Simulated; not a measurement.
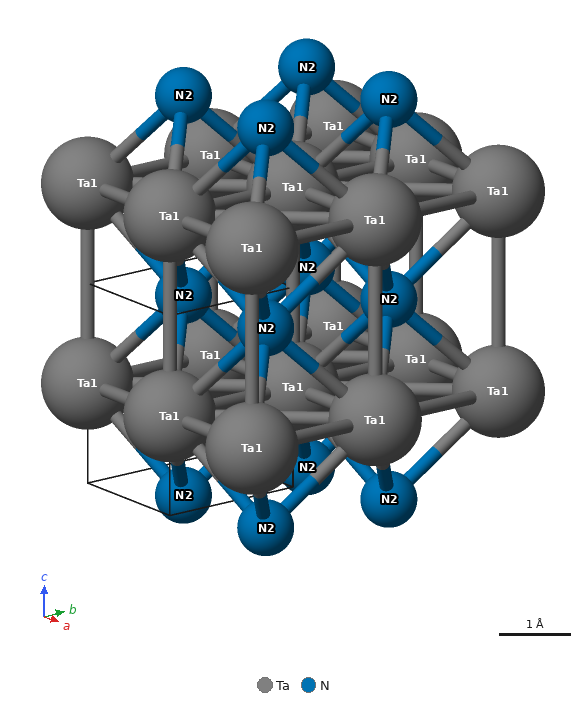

**Figure 1.** The structure as given in the input (ball-and-stick view of the cell of the calculation, repeated 2 × 2 × 2, seen slightly off an axis; atoms are numbered from 1 in the order of the input). An atom can appear more than once, as a periodic image. Near neighbours in the periodic cell (some may lie outside the picture): Ta has 6 N at 2.23 Å and 8 Ta at 2.88 to 2.94 Å; N has 6 Ta at 2.23 Å.

**TaN: a changed input and its effect**

System: TaN (P-6m2, 2 atoms in the cell).
Method of run A: Kohn-Sham DFT of a periodic cell, PBE0, built-in PAW, no spin polarisation.

The structure derives from an entry of the Crystallography Open Database. Text and figures count atoms from 1; the logs count them from 0 in places.

Input, run A:
```yaml
crystal:
  lattice:
    - [2.938, 0.0, 0.0]
    - [-1.469, 2.5443826363, 0.0]
    - [0.0, 0.0, 2.883]
  atoms:
    - { symbol: Ta, position: [0.0, 0.0, 0.5] }
    - { symbol: "N", position: [0.6666666667, 0.3333333333, 0.0] }
hamiltonian:
  xc: pbe0
  pseudopotentials: { kind: paw }
kpoints:
  mp_grid: { grid: [5, 5, 5] }
scf:
  occupations: { method: fermi_dirac, width: 0.05 }
output:
  forces: true
  stress: true
  eigenvalues: true
relax:
  f_tol: 0.01
  max_steps: 40
  cell: { stress_tol: 0.05 }
```

Hardware: 1 × NVIDIA H100 80GB HBM3, 2 threads of AMD EPYC (Zen 3), 144 GiB of memory available, shared host.

Output, shortened to warnings, some set-up lines, iterations and results (run A):
```
Basis set: ecut = 420 eV, 405 PW (Γ), exchange–correlation on 40×40×40 points (8 copies of the dense FFT grid, shifted against one another)
Symmetry: 12 space group operations
k-points: 15 of 125 (time reversal used)
Initial density: superposition of atomic densities (neutral atoms: chi_scale 0, normalization atom), corrected by the library's trained network
[...]
SCF iter   1: F=—  HF=-10318.516259 eV  |F-HF|=—  |Δ(HF+E_count)|=         —  Δρ=8.50e-3  dr2=7.27e-3  ethr=1.77e-3  ⟨swp⟩=4.9  Hψ=767  notcnv=0
SCF iter   2: F=—  HF=-10318.516438 eV  |F-HF|=—  |Δ(HF+E_count)|=   1.80e-4  Δρ=3.96e-3  dr2=1.33e-3  ethr=4.04e-5  ⟨swp⟩=2.9  Hψ=399  notcnv=0
SCF iter   3: F=—  HF=-10318.516899 eV  |F-HF|=—  |Δ(HF+E_count)|=   4.61e-4  Δρ=4.39e-4  dr2=1.51e-5  ethr=7.32e-8  ⟨swp⟩=3.1  Hψ=860  notcnv=0
SCF iter   4: F=—  HF=-10318.516905 eV  |F-HF|=—  |Δ(HF+E_count)|=   6.10e-6  Δρ=8.96e-5  dr2=1.60e-6  ethr=7.32e-8  ⟨swp⟩=3.1  Hψ=438  notcnv=0
SCF iter   5: F=—  HF=-10318.516905 eV  |F-HF|=—  |Δ(HF+E_count)|=   6.00e-7  Δρ=1.72e-5  dr2=5.28e-8  ethr=8.92e-9  ⟨swp⟩=3.0  Hψ=364  notcnv=0
[... 107 lines ...]
SCF 14 converged in 10 iterations: F = -10316.820030 eV  dr2 = 1.79e-12
SCF iter   1: F=—  HF=-10316.820030 eV  |F-HF|=—  |Δ(HF+E_count)|=         —  Δρ=2.36e-7  dr2=3.10e-12  ethr=7.88e-12  ⟨swp⟩=8.5  Hψ=675  notcnv=0
SCF iter   2: F=-10316.820030 eV  HF=-10316.820030 eV  |F-HF|=3.64e-12  |Δ(HF+E_count)|=  3.64e-12  Δρ=9.52e-8  dr2=6.13e-13  ethr=1.00e-12  ⟨swp⟩=2.0  Hψ=331  notcnv=0
SCF 15 converged in 2 iterations: F = -10316.820030 eV  dr2 = 6.13e-13
relax step   5: F+E_penalty+E_count = -10316.82002980 eV  Δ(F+E_penalty+E_count) = +3.965e-4 eV  max|allowed force component| = 5.551e-17 eV/Å  Δτ_max = 0.0000 Å  P = -0.031 …
basis re-selected at this cell: Δ(F+E_penalty+E_count) = +3.965e-4 eV, ΔP = -0.036 GPa vs the last step (what re-selecting the basis moved, of the pressure what is left beyond the Pulay correction that the steps carried, after the strain that the cell walked since its last selection, with what the …
hybrid SCF converged: 2 outer / 12 inner (+0 warm-up), last move |dexx| = 3.54e-12 eV, tail = 1.45e-12 eV
Stability not checked: this state was not tested for a lower state beside it, because the functional holds exact exchange (a hybrid, or Hartree-Fock), whose exchange loop this test does not read (fock_operator; see scf.lower_state_search)
Free energy (F): -10316.820030 eV
Frozen-core exchange: fock
Harris-Foulkes:  -10316.820030 eV  (|F-HF|=3.64e-12)
Internal energy: -10316.817812 eV  (E = F + TS)
E sigma→0 (E₀):  -10316.818921 eV
Entropy (-TS):   -0.002218 eV (-1.109 meV/atom)
Fermi energy:    20.677550 eV
--- Per-component energies (eV) ---
  E_band       = -89.610167
  E_kinetic    = 498.628476
  E_local      = -590.772614  (includes V_loc(G=0)·N_el)
  E_nonlocal   = 60.940775
  E_hartree    = 198.833031
  E_xc         = -216.162975
  E_vxc        = -218.218186  (∫ρ·V_xc dr)
  E_exx        = -57.326228  (= α·E_x^exact, valence–valence)
  E_paw        = -8528.460734  (= ΣΔE_a)
  E_vpaw       = -123.202413  (= ΣTr[D̂ρ^β])
  E_aug_tail   = 0.000188  (compensation charges beyond the density's cutoff)
  E_ewald      = -1679.108759
  E_core_change = -3.388971  (= ΣΔE_core)
  E_smearing   = -0.002218  (= −TS)
  E_closure    = -0.000000  (closes the sum)
  Σ components = -10316.820030   (vs F -10316.820030, Δ=0.00e0)
--- Forces (eV/Å), atoms counted from 1 ---
  atom   1  Ta     0.00000000     0.00000000     0.00000000
  atom   2  N      0.00000000     0.00000000     0.00000000
  max |Σ_I F_I| component: 4.07e-16 eV/Å
--- Stress (GPa, compression-positive) ---
       -0.034809       0.000000      -0.000000
        0.000000      -0.034809      -0.000000
       -0.000000      -0.000000      -0.024357
  P = ⅓ Tr σ = -0.0313 GPa (-0.313 kbar)
--- Relaxed structure (4 steps of the walk, 4 accepted, 1 SCFs on fresh bases) ---
  F+E_penalty+E_count = -10316.82002980 eV   max|allowed force component| = 5.551e-17 eV/Å   (the final SCF, on the basis selected at the relaxed cell)
  cell:  # Å, volume = 21.3555 Å³
[...]
```

The input of run B differs as follows (lines with − go, lines with + come):
```diff
-  xc: pbe0
+  xc: { exchange: pbesol, correlation: pbesol, exx: { coeff: 0.25 } }
+  write_density: true
+  write_potential: true
+  elf: true
+  volumetric_format: npy
```

How does run B compare with run A?

The total energies belong to different methods, so their difference says nothing on which is more stable or more accurate. The volume per atom goes from 10.68 to 10.49 Å³. On the same kind of shared host run B took about 1.7 times as long.

Output, shortened to warnings, some set-up lines, iterations and results (run B):
```
Basis set: ecut = 420 eV, 405 PW (Γ), exchange–correlation on 40×40×40 points (8 copies of the dense FFT grid, shifted against one another)
Symmetry: 12 space group operations
k-points: 15 of 125 (time reversal used)
Initial density: superposition of atomic densities (neutral atoms: chi_scale 0, normalization atom), corrected by the library's trained network
[...]
SCF iter   1: F=—  HF=-10187.640298 eV  |F-HF|=—  |Δ(HF+E_count)|=         —  Δρ=1.45e-2  dr2=3.43e-2  ethr=1.77e-3  ⟨swp⟩=4.9  Hψ=768  notcnv=0
SCF iter   2: F=—  HF=-10187.632587 eV  |F-HF|=—  |Δ(HF+E_count)|=   7.71e-3  Δρ=4.92e-3  dr2=3.66e-3  ethr=1.90e-4  ⟨swp⟩=2.8  Hψ=402  notcnv=0
SCF iter   3: F=—  HF=-10187.632255 eV  |F-HF|=—  |Δ(HF+E_count)|=   3.32e-4  Δρ=8.65e-4  dr2=6.14e-5  ethr=3.28e-7  ⟨swp⟩=2.9  Hψ=768  notcnv=0
SCF iter   4: F=—  HF=-10187.632265 eV  |F-HF|=—  |Δ(HF+E_count)|=   1.04e-5  Δρ=1.25e-4  dr2=2.11e-6  ethr=3.28e-7  ⟨swp⟩=3.0  Hψ=389  notcnv=0
SCF iter   5: F=—  HF=-10187.632265 eV  |F-HF|=—  |Δ(HF+E_count)|=   3.95e-7  Δρ=1.23e-5  dr2=1.06e-8  ethr=1.17e-8  ⟨swp⟩=3.1  Hψ=409  notcnv=0
[... 155 lines ...]
SCF 21 converged in 6 iterations: F = -10222.505405 eV  dr2 = 1.22e-12
SCF iter   1: F=—  HF=-10222.505405 eV  |F-HF|=—  |Δ(HF+E_count)|=         —  Δρ=1.53e-7  dr2=2.81e-12  ethr=1.11e-12  ⟨swp⟩=9.2  Hψ=645  notcnv=0
SCF iter   2: F=-10222.505405 eV  HF=-10222.505405 eV  |F-HF|=1.82e-12  |Δ(HF+E_count)|=    0.00e0  Δρ=4.89e-8  dr2=1.63e-13  ethr=1.00e-12  ⟨swp⟩=2.0  Hψ=331  notcnv=0
SCF 22 converged in 2 iterations: F = -10222.505405 eV  dr2 = 1.63e-13
relax step   8: F+E_penalty+E_count = -10222.50540456 eV  Δ(F+E_penalty+E_count) = +3.903e-5 eV  max|allowed force component| = 1.110e-16 eV/Å  Δτ_max = 0.0000 Å  P = -0.002 …
basis re-selected at this cell: Δ(F+E_penalty+E_count) = +3.903e-5 eV, ΔP = -0.002 GPa vs the last step (what re-selecting the basis moved, of the pressure what is left beyond the Pulay correction that the steps carried, after the strain that the cell walked since its last selection, with what the …
hybrid SCF converged: 2 outer / 8 inner (+0 warm-up), last move |dexx| = 4.55e-13 eV, tail = 3.60e-13 eV
Stability not checked: this state was not tested for a lower state beside it, because the functional holds exact exchange (a hybrid, or Hartree-Fock), whose exchange loop this test does not read (fock_operator; see scf.lower_state_search)
Free energy (F): -10222.505405 eV
Frozen-core exchange: fock
Harris-Foulkes:  -10222.505405 eV  (|F-HF|=1.82e-12)
Internal energy: -10222.503186 eV  (E = F + TS)
E sigma→0 (E₀):  -10222.504296 eV
Entropy (-TS):   -0.002218 eV (-1.109 meV/atom)
Fermi energy:    20.922498 eV
--- Per-component energies (eV) ---
  E_band       = -84.727364
  E_kinetic    = 499.604107
  E_local      = -581.307433  (includes V_loc(G=0)·N_el)
  E_nonlocal   = 64.122882
  E_hartree    = 195.631601
  E_xc         = -215.309326
  E_vxc        = -218.276497  (∫ρ·V_xc dr)
  E_exx        = -57.414220  (= α·E_x^exact, valence–valence)
  E_paw        = -8435.431624  (= ΣΔE_a)
  E_vpaw       = -125.305370  (= ΣTr[D̂ρ^β])
  E_aug_tail   = 0.000185  (compensation charges beyond the density's cutoff)
  E_ewald      = -1689.194847
  E_core_change = -3.204512  (= ΣΔE_core)
  E_smearing   = -0.002218  (= −TS)
  E_closure    = -0.000000  (closes the sum)
  Σ components = -10222.505405   (vs F -10222.505405, Δ=0.00e0)
--- Forces (eV/Å), atoms counted from 1 ---
  atom   1  Ta     0.00000000     0.00000000    -0.00000000
  atom   2  N      0.00000000     0.00000000     0.00000000
  max |Σ_I F_I| component: 2.96e-16 eV/Å
--- Stress (GPa, compression-positive) ---
       -0.002383      -0.000000       0.000000
       -0.000000      -0.002383      -0.000000
        0.000000      -0.000000      -0.001145
  P = ⅓ Tr σ = -0.0020 GPa (-0.020 kbar)
--- Relaxed structure (6 steps of the walk, 6 accepted, 2 SCFs on fresh bases) ---
  F+E_penalty+E_count = -10222.50540456 eV   max|allowed force component| = 1.110e-16 eV/Å   (the final SCF, on the basis selected at the relaxed cell)
  cell:  # Å, volume = 20.9746 Å³
[...]
```

The two runs side by side:

| quantity | run A | run B |
| --- | --- | --- |
| outcome | converged | converged |
| free energy per atom (eV) | −5158.4100 | −5111.2527 |
| energy per atom, smearing taken to zero (eV) | −5158.4095 | −5111.2521 |
| gap on the mesh (eV) | 0.00 | 0.00 |
| pressure (GPa) | −0.03 | 0.00 |
| volume per atom (Å³) | 10.68 | 10.49 |
| largest force (eV/Å) | 0.000 | 0.000 |
| irreducible k-points | 15 | 15 |
| wall time (shared host) | 30 s | 50 s |

For both runs: Spin–orbit coupling is left out, which matters for Ta. The k-point mesh may be coarse for a cell of this size, so the results may not be converged.
